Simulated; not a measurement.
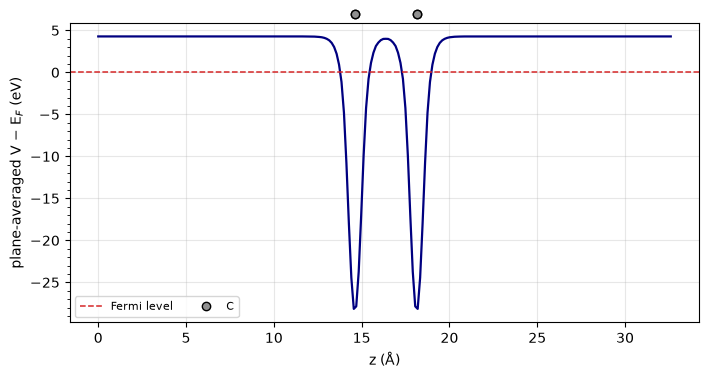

*C (slab). Plane average of the electrostatic potential energy of an electron across the slab. Circles mark the heights of the atoms.*

Computed with DFT r2SCAN, scalar-relativistic, plane waves, PAW.

In a PAW calculation such maps are meaningful between the atoms, not at the nuclei.

> Read off the work function of this surface.

The potential is flat in the vacuum, 4.28 eV above the Fermi level; this is the work function, the same on both faces.

> How thick is the slab, and how wide the vacuum?

The outermost nuclei are 3.5 Å apart, in 2 atomic planes; the rest of the cell's height, 29.2 Å, is vacuum.

Time and hardware: the r2SCAN cell relaxation behind this (4 atoms in its input) took 91 s of wall time on one thread of Arm Neoverse V2, with a peak memory of 0.74 GiB. The host was shared, and the program was a development build.
